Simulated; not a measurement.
**Mending a geometry relaxation on Ni3Ge**

System: Ni3Ge (P1, 4 atoms in the cell).
Method of run A: DFT PBEsol, scalar-relativistic, plane waves, PAW, no spin polarisation.

The structure derives from a Materials Project entry. The run did not end well. Text and figures count atoms from 1; the logs count them from 0 in places.

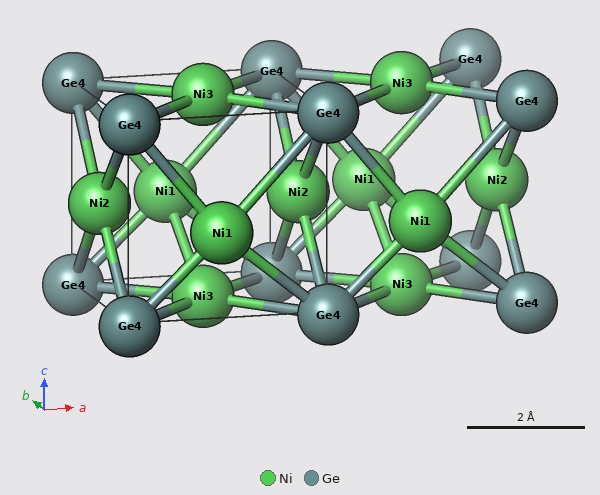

The starting structure (ball-and-stick view of the cell of the calculation, repeated 2 × 1 × 1, seen slightly off an axis; atoms are numbered from 1 in the order of the input). An atom can appear more than once, as a periodic image.

**Input file, run A**
```yaml
crystal:
  lattice:
    - [3.5303341067, 0.0, 0.0]
    - [0.0, 3.5303341067, 0.0]
    - [0.0, 0.0, 3.5303341067]
  atoms:
    - { symbol: Ni, position: [0.4589541945, -0.0432188201, 0.4304170039] }
    - { symbol: Ni, position: [-0.0117071451, 0.4660318714, 0.4987476222] }
    - { symbol: Ni, position: [0.5158453185, 0.4888834483, 0.0029241634] }
    - { symbol: Ge, position: [0.0067507498, -0.0026238645, -0.0149317793] }
basis:
  ecutwfc: 420
kpoints:
  mp_grid: { grid: [6, 6, 6] }
hamiltonian:
  xc: pbesol
scf:
  occupations: { method: gaussian, width: 0.1 }
output:
  forces: true
  stress: true
  eigenvalues: true
relax:
  adjacent_minimum: "off"
  f_tol: 0.005
  max_steps: 1
  cell: { stress_tol: 0.05 }
```

Command:
```bash
dft run input.yaml --threads 1 --pin off --max-ram 2560MiB --backend cpu --events-out ev --progress --plain --runs-dir out
```

Hardware: 1 thread of Intel Xeon @ 2.50GHz (Skylake/Cascade Lake), 189 GiB of memory available, shared host.

**Output, shortened to warnings, some set-up lines, iterations and results (run A)**
```
Error: variable-cell relaxation did not converge after 1 steps: max|allowed force component| = 2.27e0 eV/Å (threshold 5.0e-3), largest principal stress residual = 8.17e0 GPa on the free part of the cell (threshold 5.0e-2). Raise `relax.max_steps` over both its present limit and 1, loosen the thresholds, or start from a cell closer to the target (`relax.cell.p_target` or …
Basis set: ecut = 420 eV, 847 PW (Γ), exchange–correlation on 48×48×48 points (8 copies of the dense FFT grid, shifted against one another)
Symmetry: 1 space group operations
k-points: 112 of 216 (time reversal used)
Initial density: superposition of atomic densities (neutral atoms: chi_scale 0, normalization atom), corrected by the library's trained network
[...]
SCF iter   1: F=—  HF=-21669.394958 eV  |F-HF|=—  |Δ(HF+E_count)|=         —  Δρ=2.07e-2  dr2=9.65e-2  ethr=1.77e-3  ⟨swp⟩=5.8  Hψ=15008  notcnv=0  defer=51
SCF iter   2: F=—  HF=-21669.377579 eV  |F-HF|=—  |Δ(HF+E_count)|=   1.74e-2  Δρ=5.20e-3  dr2=6.51e-3  ethr=1.42e-4  ⟨swp⟩=2.7  Hψ=9364  notcnv=0  defer=249
SCF iter   3: F=—  HF=-21669.376375 eV  |F-HF|=—  |Δ(HF+E_count)|=   1.20e-3  Δρ=1.49e-3  dr2=6.87e-4  ethr=9.57e-6  ⟨swp⟩=1.4  Hψ=4652  notcnv=0  defer=249
SCF iter   4: F=—  HF=-21669.376177 eV  |F-HF|=—  |Δ(HF+E_count)|=   1.98e-4  Δρ=3.39e-4  dr2=5.46e-5  ethr=1.01e-6  ⟨swp⟩=2.1  Hψ=6551  notcnv=0  defer=249
SCF iter   5: F=—  HF=-21669.376184 eV  |F-HF|=—  |Δ(HF+E_count)|=   7.58e-6  Δρ=2.51e-4  dr2=3.61e-5  ethr=8.02e-8  ⟨swp⟩=2.6  Hψ=6475  notcnv=0  defer=249
SCF iter   6: F=—  HF=-21669.376174 eV  |F-HF|=—  |Δ(HF+E_count)|=   9.96e-6  Δρ=6.46e-5  dr2=2.26e-6  ethr=5.31e-8  ⟨swp⟩=2.0  Hψ=5571  notcnv=0  defer=249
SCF iter   7: F=—  HF=-21669.376155 eV  |F-HF|=—  |Δ(HF+E_count)|=   1.90e-5  Δρ=2.25e-5  dr2=2.28e-7  ethr=3.33e-9  ⟨swp⟩=2.0  Hψ=6784  notcnv=0  defer=249
SCF iter   8: F=—  HF=-21669.376155 eV  |F-HF|=—  |Δ(HF+E_count)|=   7.35e-8  Δρ=8.55e-6  dr2=2.23e-8  ethr=3.35e-10  ⟨swp⟩=2.0  Hψ=7284  notcnv=0  defer=249
SCF iter   9: F=—  HF=-21669.376155 eV  |F-HF|=—  |Δ(HF+E_count)|=   1.99e-9  Δρ=2.13e-6  dr2=1.38e-9  ethr=3.27e-11  ⟨swp⟩=1.9  Hψ=5790  notcnv=0  defer=249
SCF iter  10: F=—  HF=-21669.376155 eV  |F-HF|=—  |Δ(HF+E_count)|=  2.55e-10  Δρ=1.03e-6  dr2=3.20e-10  ethr=2.03e-12  ⟨swp⟩=2.1  Hψ=6422  notcnv=0  defer=249
SCF iter  11: F=-21669.376155 eV  HF=-21669.376155 eV  |F-HF|=1.46e-11  |Δ(HF+E_count)|=  7.28e-11  Δρ=2.75e-7  dr2=2.24e-11  ethr=1.00e-12  ⟨swp⟩=7.9  Hψ=21548  notcnv=0
SCF 1 converged in 11 iterations: F = -21669.376155 eV  dr2 = 2.24e-11
relax step   1: F+E_penalty+E_count = -21669.37615521 eV  Δ(F+E_penalty+E_count) = +0.000e0 eV  max|allowed force component| = 2.270e0 eV/Å  Δτ_max = 0.0000 Å  P = +4.744 GPa …
Step failed. What follows is not a result of the run: it is the report of the last solve that finished, which converged after 11 SCF iterations.
Free energy (F): -21669.376155 eV
Harris-Foulkes:  -21669.376155 eV  (|F-HF|=1.46e-11)
Internal energy: -21669.366674 eV  (E = F + TS)
E sigma→0 (E₀):  -21669.371414 eV
Entropy (-TS):   -0.009482 eV (-2.370 meV/atom)
Fermi energy:    18.548655 eV
--- Per-component energies (eV) ---
  E_band       = -840.219875
  E_kinetic    = 970.808223
  E_local      = -12256.914904  (includes V_loc(G=0)·N_el)
  E_nonlocal   = 2337.885808
  E_hartree    = 5201.597863
  E_xc         = -332.017068
  E_vxc        = -397.599944  (∫ρ·V_xc dr)
  E_paw        = -6771.665505  (= ΣΔE_a)
  E_vpaw       = -1897.596817  (= ΣTr[D̂ρ^β])
  E_aug_tail   = 0.001603  (compensation charges beyond the density's cutoff)
  E_ewald      = -10820.572496
  E_core_change = 1.509803  (= ΣΔE_core)
  E_smearing   = -0.009482  (= −TS)
  E_closure    = -0.000000  (closes the sum)
  Σ components = -21669.376155   (vs F -21669.376155, Δ=0.00e0)
--- Forces (eV/Å), atoms counted from 1 ---
  atom   1  Ni     1.20117390     0.87338208     2.26971072
  atom   2  Ni    -0.05033912     0.20422488     0.03230450
  atom   3  Ni    -0.46001962    -0.71032413    -1.50697194
  atom   4  Ge    -0.69081519    -0.36728338    -0.79504319
  max |Σ_I F_I| component: 5.59e-7 eV/Å
--- Stress (GPa, compression-positive) ---
        2.786232      -0.935542       1.854899
       -0.935542       5.631687       2.341362
        1.854899       2.341362       5.814020
  P = ⅓ Tr σ = 4.7440 GPa (47.440 kbar)
End of that report.
Error: variable-cell relaxation did not converge after 1 steps: max|allowed force component| = 2.27e0 eV/Å (threshold 5.0e-3), largest principal stress residual = 8.17e0 GPa on the free part of the cell (threshold 5.0e-2). Raise `relax.max_steps` over both its present limit and 1, loosen the …
```

What should be changed in this input?

Answer. The run did not converge: “variable-cell relaxation did not converge after 1 steps: max|allowed force component| = 2.27e0 eV/Å (threshold 5.0e-3), largest principal stress residual = 8.17e0 GPa on the free part of the cell (threshold 5.0e-2). Raise `relax.max_steps` over both its present limit and 1, loosen the thresholds, or start from a cell closer to the target (`relax.cell.p_target` or `relax.cell.sigma_target`) …” Its last values aren't those of a finished run.

A run of the same system that converges differs from this input as follows (lines with − go, lines with + come):
```diff
-  max_steps: 1
+  max_steps: 100
```

**Output, shortened to warnings, some set-up lines, iterations and results (run B)**
```
Basis set: ecut = 420 eV, 847 PW (Γ), exchange–correlation on 48×48×48 points (8 copies of the dense FFT grid, shifted against one another)
Symmetry: 1 space group operations
k-points: 112 of 216 (time reversal used)
Initial density: superposition of atomic densities (neutral atoms: chi_scale 0, normalization atom), corrected by the library's trained network
[...]
SCF iter   1: F=—  HF=-21669.394958 eV  |F-HF|=—  |Δ(HF+E_count)|=         —  Δρ=2.07e-2  dr2=9.65e-2  ethr=1.77e-3  ⟨swp⟩=5.8  Hψ=15008  notcnv=0  defer=51
SCF iter   2: F=—  HF=-21669.377579 eV  |F-HF|=—  |Δ(HF+E_count)|=   1.74e-2  Δρ=5.20e-3  dr2=6.51e-3  ethr=1.42e-4  ⟨swp⟩=2.7  Hψ=9364  notcnv=0  defer=249
SCF iter   3: F=—  HF=-21669.376375 eV  |F-HF|=—  |Δ(HF+E_count)|=   1.20e-3  Δρ=1.49e-3  dr2=6.87e-4  ethr=9.57e-6  ⟨swp⟩=1.4  Hψ=4652  notcnv=0  defer=249
SCF iter   4: F=—  HF=-21669.376177 eV  |F-HF|=—  |Δ(HF+E_count)|=   1.98e-4  Δρ=3.39e-4  dr2=5.46e-5  ethr=1.01e-6  ⟨swp⟩=2.1  Hψ=6551  notcnv=0  defer=249
SCF iter   5: F=—  HF=-21669.376164 eV  |F-HF|=—  |Δ(HF+E_count)|=   1.23e-5  Δρ=2.51e-4  dr2=3.61e-5  ethr=8.02e-8  ⟨swp⟩=2.6  Hψ=6471  notcnv=0  defer=249
[... 35 lines ...]
SCF iter   4: F=—  HF=-21669.792625 eV  |F-HF|=—  |Δ(HF+E_count)|=  1.06e-10  Δρ=3.94e-7  dr2=5.68e-11  ethr=1.00e-12  ⟨swp⟩=2.0  Hψ=6135  notcnv=0
SCF iter   5: F=-21669.792625 eV  HF=-21669.792625 eV  |F-HF|=1.82e-11  |Δ(HF+E_count)|=  7.28e-12  Δρ=1.18e-7  dr2=3.89e-12  ethr=1.00e-12  ⟨swp⟩=2.0  Hψ=5148  notcnv=0
SCF iter   6: F=-21669.792625 eV  HF=-21669.792625 eV  |F-HF|=0.00e0  |Δ(HF+E_count)|=  3.64e-12  Δρ=4.74e-8  dr2=1.64e-12  ethr=1.00e-12  ⟨swp⟩=3.0  Hψ=14516  notcnv=0
SCF 5 converged in 6 iterations: F = -21669.792625 eV  dr2 = 1.64e-12
relax step   5: F+E_penalty+E_count = -21669.79262509 eV  Δ(F+E_penalty+E_count) = +7.257e-5 eV  max|allowed force component| = 2.966e-4 eV/Å  Δτ_max = 0.0000 Å  P = +0.008 …
basis re-selected at this cell: Δ(F+E_penalty+E_count) = +7.257e-5 eV, ΔP = -0.002 GPa vs the last step (what re-selecting the basis moved, of the pressure what is left beyond the Pulay correction that the steps carried, after the strain that the cell walked since its last selection, with what the …
SCF converged after 6 iterations
Free energy (F): -21669.792625 eV
Harris-Foulkes:  -21669.792625 eV  (|F-HF|=0.00e0)
Internal energy: -21669.783912 eV  (E = F + TS)
E sigma→0 (E₀):  -21669.788269 eV
Entropy (-TS):   -0.008713 eV (-2.178 meV/atom)
Fermi energy:    18.672643 eV
--- Per-component energies (eV) ---
  E_band       = -832.641775
  E_kinetic    = 969.410556
  E_local      = -12144.149338  (includes V_loc(G=0)·N_el)
  E_nonlocal   = 2336.987816
  E_hartree    = 5149.599270
  E_xc         = -331.726985
  E_vxc        = -397.230161  (∫ρ·V_xc dr)
  E_paw        = -6771.237169  (= ΣΔE_a)
  E_vpaw       = -1896.861320  (= ΣTr[D̂ρ^β])
  E_aug_tail   = 0.002178  (compensation charges beyond the density's cutoff)
  E_ewald      = -10880.180044
  E_core_change = 1.509803  (= ΣΔE_core)
  E_smearing   = -0.008713  (= −TS)
  E_closure    = 0.000000  (closes the sum)
  Σ components = -21669.792625   (vs F -21669.792625, Δ=0.00e0)
--- Forces (eV/Å), atoms counted from 1 ---
  atom   1  Ni     0.00018091     0.00014490     0.00029674
  atom   2  Ni     0.00011283    -0.00007477     0.00004005
  atom   3  Ni    -0.00014669    -0.00012010    -0.00019734
  atom   4  Ge    -0.00014689     0.00004973    -0.00013904
  max |Σ_I F_I| component: 4.07e-7 eV/Å
--- Stress (GPa, compression-positive) ---
       -0.002323      -0.003065       0.002114
       -0.003065       0.007506       0.010156
        0.002114       0.010156       0.020124
  P = ⅓ Tr σ = 0.0084 GPa (0.084 kbar)
--- Relaxed structure (4 steps of the walk, 4 accepted, 1 SCFs on fresh bases) ---
  F+E_penalty+E_count = -21669.79262509 eV   max|allowed force component| = 2.966e-4 eV/Å   (the final SCF, on the basis selected at the relaxed cell)
  cell:  # Å, volume = 43.8070 Å³
    - [3.525442346924728, 4.483467590502628e-5, -3.09069379946529e-5]
    - [4.483467590502628e-5, 3.5252018209900426, -0.000146038712472906]
    - [-3.09069379946529e-5, -0.000146038712472906, 3.5248956471563613]
  atoms:
[...]
```

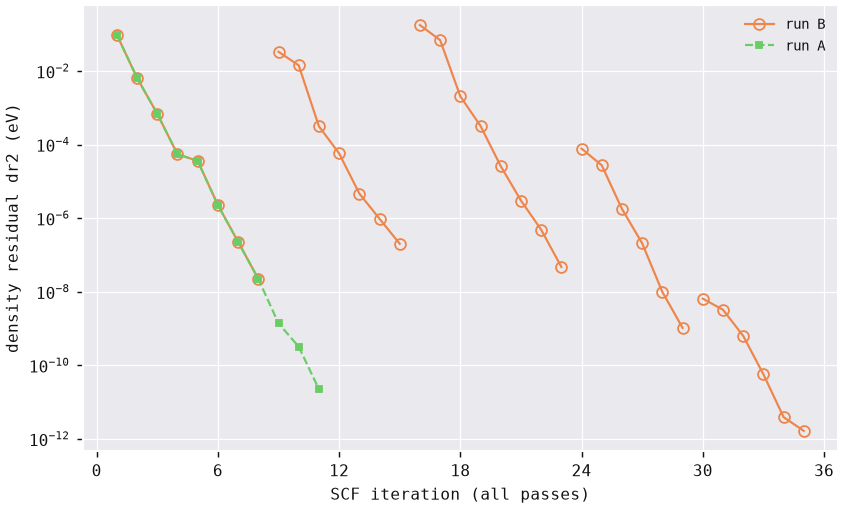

Convergence of the two runs: density residual dr2 against the SCF iteration. A break in a curve parts two SCF passes. Run B takes 35 iterations in all, and run A stops after 11.

**The two runs side by side**

| quantity | run A | run B |
| --- | --- | --- |
| outcome | not converged | converged |
| free energy per atom (eV) | – | −5417.4482 |
| gap on the mesh (eV) | – | 0.00 |
| pressure (GPa) | – | 0.01 |
| volume per atom (Å³) | – | 10.95 |
| largest force (eV/Å) | – | 0.000 |
| SCF iterations | – | 35 |
| irreducible k-points | – | 112 |
| wall time (shared host) | 46 s | 3.5 min |

Notes on run B: The run has no spin polarisation, so a magnetic state may lie lower.
